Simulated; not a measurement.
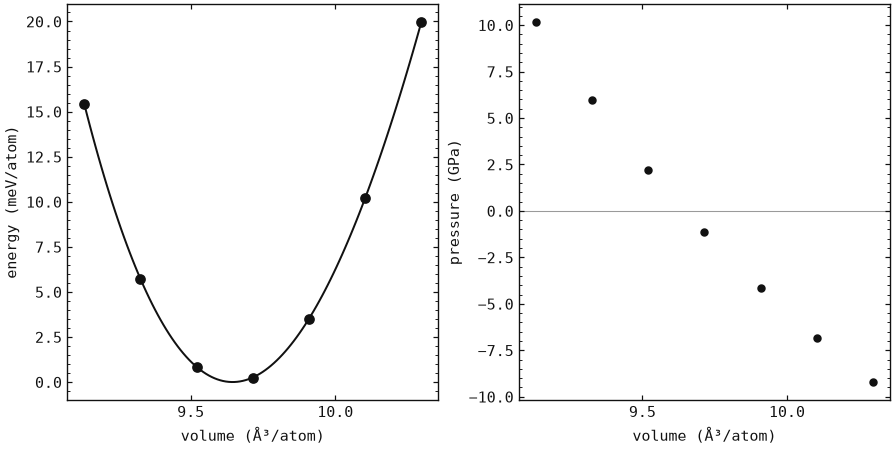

Plotted: energy and pressure against volume for NaNiO₂, space group R-3m (No. 166).

Cell as given: a = 5.445 Å, b = 5.445 Å, c = 5.445 Å, α = 31.38°, β = 31.38°, γ = 31.38°; 4 atoms.

Computed with an electronic-structure code: plane-wave DFT, collinear spins; energies at scaled volumes of the given cell, shape and fractions fixed, counted from the fit's minimum, third-order Birch-Murnaghan fit. Level: PBEsol, collinear spin.

k mesh 10×10×10; occupations Fermi–Dirac; smearing width 0.05 eV; potentials built-in PAW; wave cutoff 420 eV; density cutoff 1680 eV.

Give the values behind the plot as a table.

```json
{"volume (Å³/atom)": "9.13", "energy (meV/atom)": "15.44", "pressure (GPa)": "10.15"}
{"volume (Å³/atom)": "9.33", "energy (meV/atom)": "5.74", "pressure (GPa)": "5.95"}
{"volume (Å³/atom)": "9.52", "energy (meV/atom)": "0.84", "pressure (GPa)": "2.20"}
{"volume (Å³/atom)": "9.71", "energy (meV/atom)": "0.25", "pressure (GPa)": "-1.16"}
{"volume (Å³/atom)": "9.91", "energy (meV/atom)": "3.50", "pressure (GPa)": "-4.15"}
{"volume (Å³/atom)": "10.10", "energy (meV/atom)": "10.21", "pressure (GPa)": "-6.83"}
{"volume (Å³/atom)": "10.30", "energy (meV/atom)": "19.95", "pressure (GPa)": "-9.21"}
```

Limits of the calculation: the atomic fractions, and in a volume scan the shape, are frozen while scaling, which makes layered, chain and framework solids too stiff.

The PBEsol equation of state behind this (4 atoms in its input) took 32 s of wall time on 2 threads of Intel Xeon 6975P-C (Granite Rapids). The host was shared, so the time is rough. The program was a development build.
